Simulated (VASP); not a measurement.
The compound is InGaP₂ (space group R3m, No. 160), taken as a cell listed in the Materials Project, as set up for an electronic-structure calculation.

```
In Ga P
1.0
     4.05474    0.00000    0.00000
    -2.02737    3.51151    0.00000
     0.00000    0.00000   19.90303
In Ga P
3 3 6
Direct
  0.33333 0.66667 0.16691
  0.00000 0.00000 0.50025
  0.66667 0.33333 0.83358
  0.00000 0.00000 0.00022
  0.66667 0.33333 0.33355
  0.33333 0.66667 0.66689
  0.33333 0.66667 0.29662
  0.00000 0.00000 0.11958
  0.00000 0.00000 0.62996
  0.66667 0.33333 0.45291
  0.66667 0.33333 0.96329
  0.33333 0.66667 0.78624
```

Describe how the polyhedra about Ga are linked (bonds: Ga–P below 2.8 Å).

Ga: GaP4 tetrahedron, sharing corners with six neighbours.

They form layers of corner-sharing tetrahedra parallel to (001). Their corner atoms also have In as close neighbours (those links are not drawn).

Centre to centre across a shared corner: 4.05 Å.

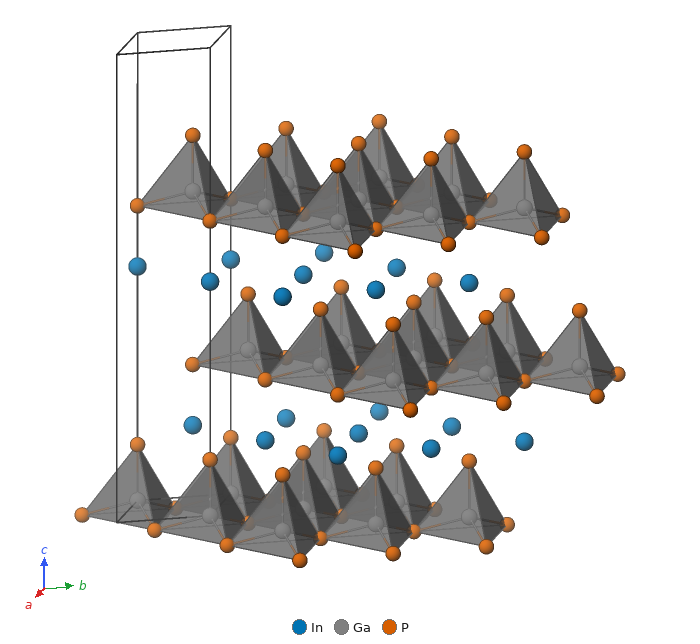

Polyhedra are drawn about Ga (bonds: Ga–P below 2.8 Å); other atoms are plain spheres.

Cost: the PBE single point behind this (4 atoms in its input) took 4.9 min on one MPI rank of AMD EPYC 9R45 (Zen 5). The command was `mpirun -np 1 vasp_std > vasp.out`. The host was shared, so the time is rough.
